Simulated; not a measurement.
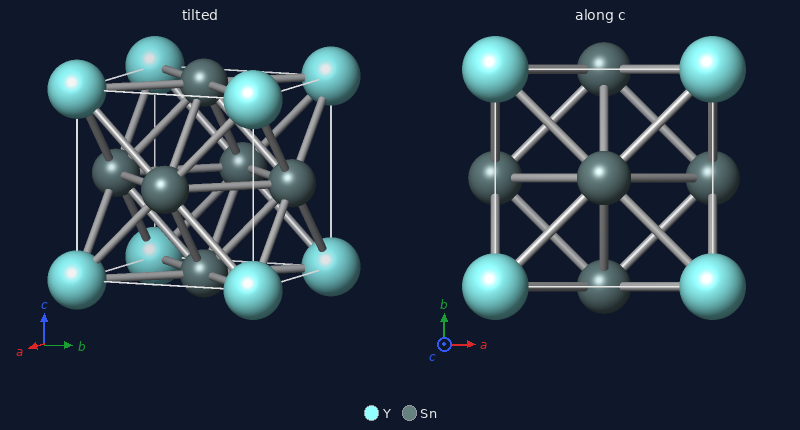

Shown here is a ball-and-stick view of the crystal, taken slightly off an axis and along the c axis. One conventional unit cell is outlined, and atoms on its boundary appear in each equivalent place. Cell: a = 4.65 Å, b = 4.65 Å, c = 4.65 Å, α = 90.00°, β = 90.00°, γ = 90.00°.

The structure comes from a structure as deposited in the Crystallography Open Database. Earlier steps of the study may have refined or changed the cell and positions. It was run through an electronic-structure code as a DFT input.

### What can be read from this drawing?

Composition: YSn3. The atoms follow space group Pm-3m (No. 221); the Bravais lattice is primitive cubic. The structure type is Cu₃Au (L1₂) type. The cell has 4 atoms, namely 1 Y, 3 Sn. The neighbours of Y are twelve Sn in a cuboctahedral arrangement at about 3.3 Å. About every Sn there are eight Sn and four Y in a cuboctahedral arrangement (about 3.3 Å to Sn, 3.3 Å to Y). The bonds build a three-dimensional framework.

The calculation: DFT PBEsol, scalar-relativistic, plane waves, PAW, with a 420 eV plane-wave basis, k-point mesh 10×10×10, Gaussian smearing of 0.1 eV, no spin polarisation.

### Predict the gap.

A metal: bands cross the Fermi level.

### What net charge does each kind of atom have (Bader)?

Y +1.40 e; Sn -0.47 e.

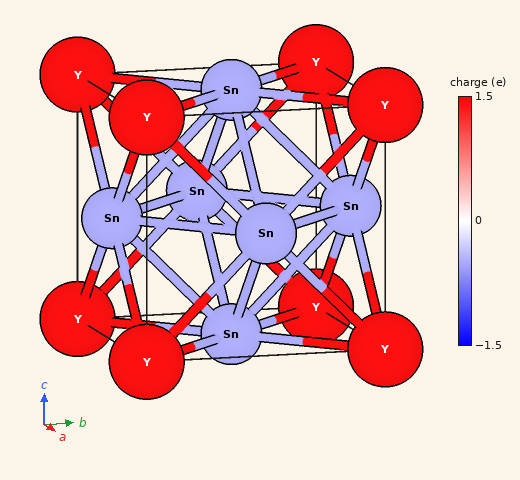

The atoms coloured by those charges. The run's cell of 4 atoms is drawn.

### Is the structure in equilibrium?

Yes. All forces vanish to within 0.01 eV/Å. The pressure is 0.0 GPa, close to zero.

Timing: a run of the PBEsol single point behind this (4 atoms in its input) needed 44 s (wall time) on one thread of Arm Neoverse V1, with a peak memory of 0.52 GiB. Launch command: `dft run input.yaml --threads 1 --pin off --max-ram 2560MiB --backend cpu --events-out ev --progress --plain --runs-dir out`. The host was shared, so the time is rough. The program was a development build.
